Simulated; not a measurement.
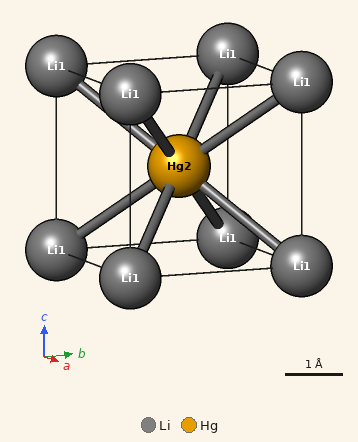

*The structure (ball-and-stick view of the cell of the calculation, seen slightly off an axis; atoms are numbered from 1 in the order of the input).*

Near neighbours in the crystal (not all of them lie inside the picture): Li has 8 Hg at 2.85 Å; Hg has 8 Li at 2.85 Å.

Run report: LiHg, band-structure calculation

- system: LiHg (Pm-3m, 2 atoms in the cell)
- method: DFT, PBEsol, PAW with the program's default frozen-core files, scalar-relativistic, no spin polarisation

The structure derives from an entry of the Crystallography Open Database. It belongs to a series of runs on one base structure; here: PAW files in place of LAPW. Figures and captions count atoms from 1; the log counts them from 0 in places.

## Log
```
Hg: output.efg is read without spin–orbit coupling, which moves field gradients at and beside such atoms by some per cent and up to a factor of two; PAW files take it under magnetization.noncollinear and magnetization.spin_orbit
Engine: dft, x86_64-unknown-linux-gnu
Pseudopotentials: kind: paw
Pseudopotential: Li, paw, valence charge 3, recommended cutoff 420 eV (normal), Li.paw
Pseudopotential: Hg, paw, valence charge 20, recommended cutoff 420 eV (normal), Hg.paw
Functional definition: PBEsol
  exchange = pbesol_x
  correlation = pbesol_c
Crystal: 2 atoms, lattice volume = 35.514 Å³
Basis set: ecut = 420 eV, 739 PW (Γ), exchange–correlation on 48×48×48 points (8 copies of the dense FFT grid, shifted against one another)
Bands: 16, of which v1, the nominal top of the filled ones, is band 12 counted from 1 (11 counted from 0)
Symmetry: 48 space group operations
Space group: Pm-3m (ITA 221), of the structure as read, at distance tolerance 3.3e-5 Å
k-points: 84 of 1728
Non-local potential: Li, projectors of the file, l = 0: 3, l = 1: 2, l = 2: 1
Non-local potential: Hg, projectors of the file, l = 0: 3, l = 1: 2, l = 2: 2, l = 3: 1
PAW form: soft (Blöchl's): semilocal exchange-correlation on the pseudo side does not see the compensation charge
PAW frozen core: Hg, regenerated for the run's functional, and the local potential with it (the file was generated under x = pbe(κ = 0.804, μ = 0.2195149727645171), c = pbe(β = 0.06672455060314922))
PAW one-centre angular grid: Li, 110 points (default); XC on 64 Gauss nodes
PAW one-centre angular grid: Hg, 590 points (default); XC on 64 Gauss nodes
Initial density: superposition of atomic densities (neutral atoms: chi_scale 0, normalization atom), corrected by the library's trained network
Initial wavefunctions: pseudopotential atomic-orbital guess
Functional: x = pbesol(κ = 0.804, μ = 0.12345679012345678), c = pbesol(β = 0.046)
SCF iter   1: F=—  HF=-13871.855749 eV  |F-HF|=—  |Δ(HF+E_count)|=         —  Δρ=3.17e-3  dr2=3.46e-3  ethr=1.77e-3  ⟨swp⟩=5.9  Hψ=6358  notcnv=0
preconditioner: auto → none  [metal: Δε(μ)=0.053 eV  Ē_g=12.845 eV  σ=0.050 eV  W_gap=0.25  n_scr=6 (ndim 8)  ℏωp=22.5 eV  f_vac=0.000  D(μ)=0.51/eV (n_scr^D=0)  sad-step TF]
SCF iter   2: F=—  HF=-13871.854645 eV  |F-HF|=—  |Δ(HF+E_count)|=   1.10e-3  Δρ=1.36e-3  dr2=5.98e-4  ethr=1.50e-5  ⟨swp⟩=2.2  Hψ=2659  notcnv=0  defer=1
SCF iter   3: F=—  HF=-13871.854301 eV  |F-HF|=—  |Δ(HF+E_count)|=   3.44e-4  Δρ=2.09e-4  dr2=1.28e-5  ethr=2.60e-6  ⟨swp⟩=2.0  Hψ=1818  notcnv=0  defer=7
SCF iter   4: F=—  HF=-13871.854300 eV  |F-HF|=—  |Δ(HF+E_count)|=   1.43e-6  Δρ=1.13e-4  dr2=4.72e-6  ethr=5.57e-8  ⟨swp⟩=2.0  Hψ=1827  notcnv=0  defer=7
iter 5 did not close the SCF: its close was put off for the readings that it lacked (scf_convergence_deferred on its scf_iter line)
SCF iter   5: F=-13871.854299 eV  HF=-13871.854299 eV  |F-HF|=1.58e-8  |Δ(HF+E_count)|=   1.32e-6  Δρ=1.32e-5  dr2=5.16e-8  ethr=2.05e-8  ⟨swp⟩=2.2  Hψ=1971  notcnv=0  defer=7
SCF iter   6: F=-13871.854299 eV  HF=-13871.854299 eV  |F-HF|=1.22e-9  |Δ(HF+E_count)|=   3.97e-9  Δρ=1.68e-6  dr2=1.37e-9  ethr=2.25e-10  ⟨swp⟩=5.8  Hψ=7119  notcnv=0
SCF 1 converged in 6 iterations: F = -13871.854299 eV  dr2 = 1.37e-9
  greatest PAW one-centre occupation: 1.000 electrons in one spin orbital (limit 2), on the Hg atom at site 1 (counted from 0), in its partial waves of l = 0
```

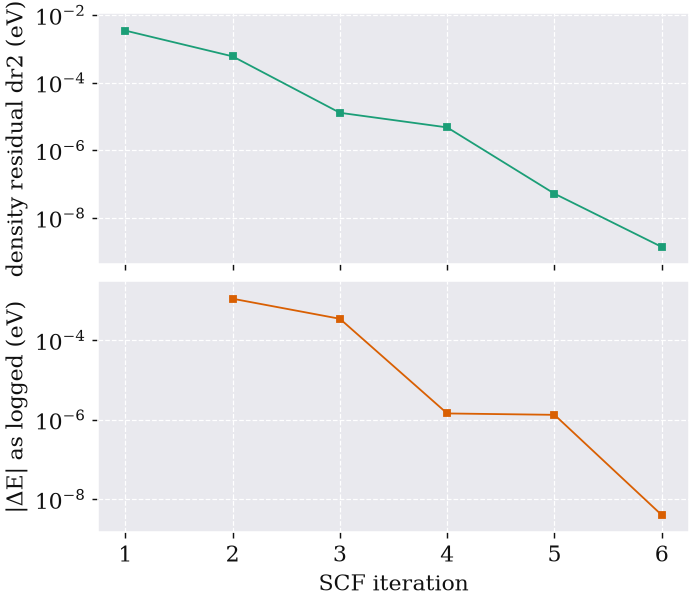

*Convergence of the self-consistent field: density residual dr2 and size of the energy change against the SCF iteration.*

The residual falls at every step.

```
NSCF: frozen V_eff on 99 k-points
SCF converged after 6 iterations
Free energy (F): -13871.854299 eV
Harris-Foulkes:  -13871.854299 eV  (|F-HF|=1.22e-9)
Internal energy: -13871.849913 eV  (E = F + TS)
E sigma→0 (E₀):  -13871.852106 eV
Entropy (-TS):   -0.004386 eV (-2.193 meV/atom)
Fermi energy:    11.116533 eV
--- Per-component energies (eV) ---
  E_band       = -531.693803
  E_kinetic    = 626.409041
  E_local      = -3006.640754  (includes V_loc(G=0)·N_el)
  E_nonlocal   = 41.420866
  E_hartree    = 1269.264588
  E_xc         = -230.430976
  E_vxc        = -276.620299  (∫ρ·V_xc dr)
  E_paw        = -9819.563422  (= ΣΔE_a)
  E_vpaw       = -454.794944  (= ΣTr[D̂ρ^β])
  E_aug_tail   = 0.000833  (compensation charges beyond the density's cutoff)
  E_ewald      = -2752.638739
  E_core_change = 0.328651  (= ΣΔE_core)
  E_smearing   = -0.004386  (= −TS)
  E_closure    = -0.000000  (closes the sum)
  Σ components = -13871.854299   (vs F -13871.854299, Δ=0.00e0)
--- Forces (eV/Å), atoms counted from 1 ---
  atom   1  Li    -0.00000000    -0.00000000    -0.00000000
  atom   2  Hg     0.00000000     0.00000000     0.00000000
  max |Σ_I F_I| component: 3.13e-29 eV/Å
--- Stress (GPa, compression-positive) ---
       -1.007608       0.000000       0.000000
       -0.000000      -1.007608       0.000000
        0.000000       0.000000      -1.007608
  P = ⅓ Tr σ = -1.0076 GPa (-10.076 kbar)
--- PAW observables at the nuclei: V_zz in 10²¹ V/m², potentials from the cell's mean, atoms counted from 1 ---
  atom   1  Li V_zz =    +0.000000   η = 0.0000   by run symmetry: forbidden
            electrostatic potential = -173.315435 V   contact ρ = 93.074245 e/Å³
  atom   2  Hg V_zz =    -0.000000   η = 0.0000   by run symmetry: forbidden
            electrostatic potential = -16790.510984 V   contact ρ = 14111881.943741 e/Å³
--- Band table (eV; the first three rows and the last of 84) ---
  k-point 0: bands = ["-104.2631", "-52.6230", "-52.6230", "-52.6230", "-34.5387", "2.8481", "3.1821", "3.1821", "4.3823", "4.3823", "4.3823", "16.2492", "16.2492", "16.2492", "21.3536", "21.3536"]
  k-point 1: bands = ["-104.2631", "-52.6239", "-52.6229", "-52.6229", "-34.5385", "2.9312", "3.1904", "3.2399", "4.3510", "4.3510", "4.3851", "15.5343", "16.3963", "16.3963", "21.3351", "21.8208"]
  k-point 2: bands = ["-104.2630", "-52.6265", "-52.6227", "-52.6227", "-34.5378", "3.0601", "3.2129", "3.5263", "4.2669", "4.2669", "4.3925", "14.0481", "16.8264", "16.8264", "21.2817", "21.9721"]
  k-point 83: bands = ["-104.2623", "-52.6349", "-52.6349", "-52.6349", "-34.5292", "3.2970", "3.2970", "3.2970", "4.8528", "4.8528", "12.1804", "13.4959", "13.4959", "13.4959", "16.2889", "16.2889"]
--- Löwdin populations: 2 sites ---
  site symbol       q [e]
     0     Li      2.9612
     1     Hg     19.5052
  spilling = 0.023199 (of n_electrons = 23.000000)
--- Bader charges: 2 sites ---
  site symbol  charge [e]  shift [e]
     0     Li      0.8481     0.0009
     1     Hg     -0.8481     0.0009
  estimated error of the sums over rays = 4.6e-5 e
```

## File bader_charges.tsv
```
# site	symbol	x_ang	y_ang	z_ang	partial_charge_e	electrons	volume_ang3	relative_density_drop	shared_charge_e	partial_wave_shift_e
# quadrature_error_electrons = 4.6e-5
0	Li	0.0000	0.0000	0.0000	0.84812	2.15188	3.72	-	0.84812	0.00090
1	Hg	1.6435	1.6435	1.6435	-0.84812	80.84812	31.79	-	-0.84812	0.00090
```

## File dos.tsv
```
# E-E_F[eV]	g_bin_mean(E)[states/eV]	N(E)
# format = dft-dos/2
# fermi_ev = 11.116533
# fermi_mp_grid = 12 12 12
# fermi_mp_shift = 0 0 0
# tetrahedron_fermi_ev = 11.089918
# g_bin_mean(E): the states in a bin one row spacing wide, centred on E, divided by that spacing. States that the method places at a single energy (under output.dos.method: tetrahedron, those of a tetrahedron whose four corners have one energy) are counted whole in the row whose bin holds that energy (on the edge of two bins, in the lower row). The sum of g_bin_mean over a run of rows, times the row spacing, is the number of states from half a spacing under the first of them to half a spacing over the last (a plain sum, not the trapezoid rule).
-14.000000	0.000000e0	1.000000e1
-13.800000	0.000000e0	1.000000e1
-13.600000	0.000000e0	1.000000e1
-13.400000	0.000000e0	1.000000e1
-13.200000	0.000000e0	1.000000e1
-13.000000	0.000000e0	1.000000e1
-12.800000	0.000000e0	1.000000e1
-12.600000	0.000000e0	1.000000e1
-12.400000	0.000000e0	1.000000e1
-12.200000	0.000000e0	1.000000e1
-12.000000	0.000000e0	1.000000e1
-11.800000	0.000000e0	1.000000e1
-11.600000	0.000000e0	1.000000e1
-11.400000	0.000000e0	1.000000e1
-11.200000	0.000000e0	1.000000e1
-11.000000	0.000000e0	1.000000e1
-10.800000	0.000000e0	1.000000e1
-10.600000	0.000000e0	1.000000e1
-10.400000	0.000000e0	1.000000e1
-10.200000	0.000000e0	1.000000e1
-10.000000	0.000000e0	1.000000e1
-9.800000	0.000000e0	1.000000e1
-9.600000	0.000000e0	1.000000e1
-9.400000	0.000000e0	1.000000e1
-9.200000	0.000000e0	1.000000e1
-9.000000	0.000000e0	1.000000e1
-8.800000	0.000000e0	1.000000e1
-8.600000	0.000000e0	1.000000e1
-8.400000	0.000000e0	1.000000e1
-8.200000	5.125371e-2	1.000082e1
-8.000000	5.425138e-1	1.003525e1
-7.800000	6.926053e0	1.057421e1
-7.600000	8.461098e0	1.235215e1
-7.400000	7.283053e0	1.416719e1
-7.200000	1.056458e1	1.549014e1
-7.000000	6.746191e0	1.755987e1
-6.800000	7.238051e0	1.898957e1
-6.600000	1.969503e0	1.976864e1
-6.400000	1.797206e0	2.013520e1
-6.200000	3.914795e-1	2.036064e1
-6.000000	3.354729e-1	2.042754e1
-5.800000	3.482004e-1	2.049570e1
-5.600000	3.663152e-1	2.056699e1
-5.400000	3.899679e-1	2.064260e1
-5.200000	4.217790e-1	2.072299e1
-5.000000	4.920335e-1	2.081385e1
-4.800000	5.654400e-1	2.091964e1
-4.600000	6.133963e-1	2.104008e1
-4.400000	5.447441e-1	2.115707e1
-4.200000	4.808906e-1	2.125929e1
-4.000000	4.294042e-1	2.134984e1
-3.800000	3.892173e-1	2.143162e1
-3.600000	3.496282e-1	2.150551e1
-3.400000	3.164360e-1	2.157187e1
-3.200000	2.899185e-1	2.163238e1
-3.000000	2.663236e-1	2.168797e1
-2.800000	2.435571e-1	2.173897e1
-2.600000	2.140607e-1	2.178484e1
-2.400000	2.125412e-1	2.182591e1
-2.200000	2.488533e-1	2.187193e1
-2.000000	2.911356e-1	2.192588e1
-1.800000	3.387535e-1	2.198858e1
-1.600000	3.844692e-1	2.206124e1
-1.400000	4.340134e-1	2.214256e1
-1.200000	5.315247e-1	2.223651e1
-1.000000	6.718070e-1	2.236001e1
-0.800000	7.035281e-1	2.249726e1
-0.600000	6.742422e-1	2.263858e1
-0.400000	6.378989e-1	2.276791e1
-0.200000	6.196737e-1	2.289385e1
0.000000	6.071927e-1	2.301618e1
0.200000	6.257320e-1	2.313768e1
0.400000	6.189956e-1	2.326574e1
0.600000	5.851966e-1	2.338451e1
0.800000	5.672986e-1	2.349983e1
1.000000	5.572408e-1	2.361197e1
1.200000	5.503778e-1	2.372285e1
1.400000	5.230484e-1	2.383135e1
1.600000	5.314263e-1	2.393497e1
1.800000	5.276499e-1	2.404000e1
2.000000	5.318528e-1	2.414647e1
2.200000	5.322663e-1	2.425425e1
2.400000	5.282661e-1	2.435947e1
2.600000	5.366511e-1	2.446642e1
2.800000	5.338114e-1	2.457311e1
3.000000	6.007985e-1	2.468083e1
3.200000	6.077118e-1	2.480959e1
3.400000	5.523245e-1	2.492570e1
3.600000	5.088872e-1	2.502887e1
3.800000	5.436175e-1	2.513391e1
4.000000	6.257147e-1	2.524894e1
4.200000	6.139426e-1	2.537686e1
4.400000	6.127392e-1	2.549718e1
4.600000	5.834414e-1	2.561720e1
4.800000	6.652141e-1	2.574038e1
5.000000	6.832910e-1	2.587969e1
5.200000	7.862576e-1	2.601771e1
5.400000	1.181960e0	2.620976e1
5.600000	1.255637e0	2.646994e1
5.800000	1.169715e0	2.670912e1
6.000000	1.139162e0	2.694095e1
6.200000	1.028757e0	2.715746e1
6.400000	9.730386e-1	2.735697e1
6.600000	9.121482e-1	2.754635e1
6.800000	8.709222e-1	2.772285e1
7.000000	8.184240e-1	2.789311e1
7.200000	8.092084e-1	2.805475e1
7.400000	7.788524e-1	2.821470e1
7.600000	6.942652e-1	2.836184e1
7.800000	6.118814e-1	2.849274e1
8.000000	5.787095e-1	2.861025e1
```

## File populations.tsv
```
# site	symbol	l	j	q
# orbitals = lowdin
# n_electrons = 23.000000
# spilling = 0.023199
0	Li	0_1S	-	1.989288
0	Li	0_2S	-	0.971928
1	Hg	0_5S	-	1.983721
1	Hg	0_6S	-	1.568318
1	Hg	1_5P	-	5.996061
1	Hg	2_5D	-	9.957096
```

## File rho_z.tsv
```
# z_ang	rho[e/angstrom^3]
# format = dft-planar-average/11
# lattice	3.287000000	0.000000000	0.000000000
# lattice	0.000000000	3.287000000	0.000000000
# lattice	0.000000000	0.000000000	3.287000000
# sites	2
# site	3	0.000000000	0.000000000	0.000000000
# site	80	1.643500000	1.643500000	1.643500000
0.000000	3.921285e-1
0.136958	3.474853e-1
0.273917	2.506087e-1
0.410875	1.737444e-1
0.547833	1.587937e-1
0.684792	1.998949e-1
0.821750	2.961947e-1
0.958708	4.736195e-1
1.095667	7.380455e-1
1.232625	1.060953e0
1.369583	1.384675e0
1.506542	1.630098e0
1.643500	1.722828e0
1.780458	1.630098e0
1.917417	1.384675e0
2.054375	1.060953e0
2.191333	7.380455e-1
2.328292	4.736195e-1
2.465250	2.961947e-1
2.602208	1.998949e-1
2.739167	1.587937e-1
2.876125	1.737444e-1
3.013083	2.506087e-1
3.150042	3.474853e-1
```

## File v_z.tsv
```
# z_ang	v_es[eV]	v_tot[eV]
# format = dft-planar-average/11
# xc	pbesol
# density_cutoff_ev	1680
# datasets	Li=:simpson_from_first_knot:soft	Hg=:simpson_from_first_knot:soft:shift=-1128775
# lattice	3.287000000	0.000000000	0.000000000
# lattice	0.000000000	3.287000000	0.000000000
# lattice	0.000000000	0.000000000	3.287000000
# sites	2
# site	3	0.000000000	0.000000000	0.000000000
# site	80	1.643500000	1.643500000	1.643500000
0.000000	8.454615e0	3.121149e-1
0.136958	8.627208e0	5.171252e-1
0.273917	9.057651e0	9.875365e-1
0.410875	9.541835e0	1.407701e0
0.547833	9.847446e0	1.468306e0
0.684792	9.560766e0	6.761154e-1
0.821750	8.249265e0	-1.393520e0
0.958708	6.248407e0	-4.227829e0
1.095667	4.199510e0	-7.078838e0
1.232625	2.483506e0	-9.538129e0
1.369583	1.280283e0	-1.133619e1
1.506542	5.892241e-1	-1.240679e1
1.643500	3.687903e-1	-1.276050e1
1.780458	5.892241e-1	-1.240679e1
1.917417	1.280283e0	-1.133619e1
2.054375	2.483506e0	-9.538129e0
2.191333	4.199510e0	-7.078838e0
2.328292	6.248407e0	-4.227829e0
2.465250	8.249265e0	-1.393520e0
2.602208	9.560766e0	6.761154e-1
2.739167	9.847446e0	1.468306e0
2.876125	9.541835e0	1.407701e0
3.013083	9.057651e0	9.875365e-1
3.150042	8.627208e0	5.171252e-1
```

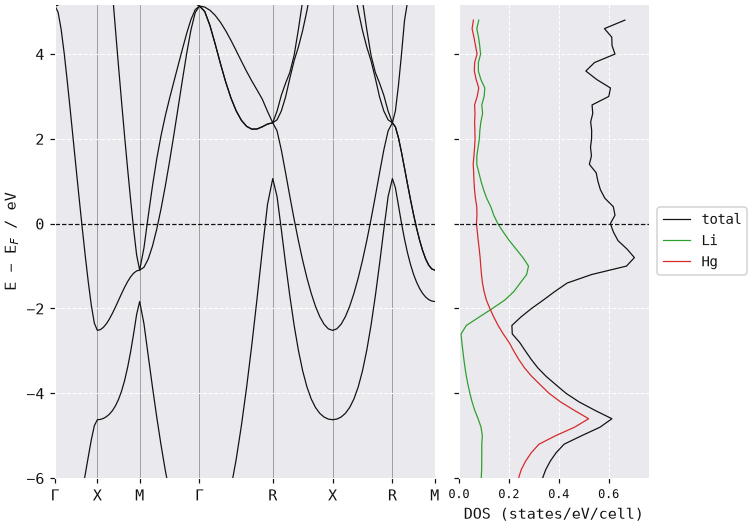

*Band structure along Γ–X–M–Γ–R–X–R–M and density of states (projected on Löwdin-orthogonalised atomic shells), with energies from the Fermi level.*

Bands cross the Fermi level: a metal at this level of theory.

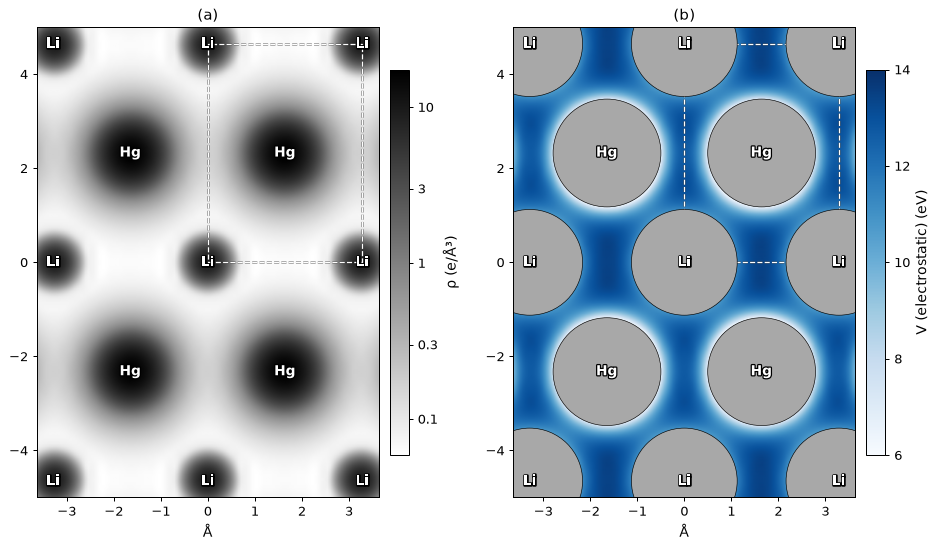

*(a) valence charge density (pseudo); (b) electrostatic potential energy of an electron on the (011̄) plane of the conventional cell. Grey discs, where drawn, cover atomic cores.*

Li–Hg (2.85 Å): ρ at the midpoint is about 0.18 e/Å³. Away from the nuclei the density in this plane falls to 0.06 e/Å³ at its lowest. Outside the cores the potential energy rises away from the atoms and is highest about 1.6 Å from the nearest atoms; outside the discs it spans about 7 eV, and its zero is arbitrary. Core electrons are frozen (PAW), so the fields are smoothed inside the atomic spheres.

This output came from the following input.

## Input
```yaml
crystal:
  lattice:
    - [3.287, 0.0, 0.0]
    - [0.0, 3.287, 0.0]
    - [0.0, 0.0, 3.287]
  atoms:
    - { symbol: Li, position: [0.0, 0.0, 0.0] }
    - { symbol: Hg, position: [0.5, 0.5, 0.5] }
kpoints:
  mp_grid: { grid: [12, 12, 12] }
  band_path:
    path:
      - [0.0, 0.0, 0.0]
      - [0.0, 0.5, 0.0]
      - [0.5, 0.5, 0.0]
      - [0.0, 0.0, 0.0]
      - [0.5, 0.5, 0.5]
      - [0.0, 0.5, 0.0]
      - [0.5, 0.5, 0.5]
      - [0.5, 0.5, 0.0]
    npoints: 14
scf:
  occupations: { method: fermi_dirac, width: 0.05 }
hamiltonian:
  xc: pbesol
  pseudopotentials: { kind: paw }
output:
  forces: true
  stress: true
  eigenvalues: true
  efg: { contact_densities: true }
  populations: true
  bader: true
  dos: { projected: true, de: 0.2, e_range: [-14, 8] }
  write_density: true
  write_potential: true
  elf: true
  volumetric_format: npy
```

Launched with:
```bash
dft run input.yaml --threads 1 --pin off --max-ram 3072MiB --backend cpu --events-out ev --progress --plain --runs-dir out
```

## Summary

| quantity | value |
| --- | --- |
| outcome | converged |
| space group (tolerance 0.01 Å) | Pm-3m (221) |
| electrons treated | 23 |
| free energy | −13871.8543 eV |
| Fermi energy | 11.117 eV |
| pressure | −1.01 GPa |
| field gradient V_zz (10²¹ V/m²) | zero at all sites |
| electronic character | metal |
| largest force (length of the vector) | under 0.001 eV/Å |
| hardware | 1 thread of Intel Xeon (Granite Rapids), 64 GiB of memory available, shared host |
| wall time | 9.8 s |
| peak memory | 0.45 GiB |

The program warns: the field gradients leave out spin–orbit coupling. Spin–orbit coupling is left out, which matters for Hg.
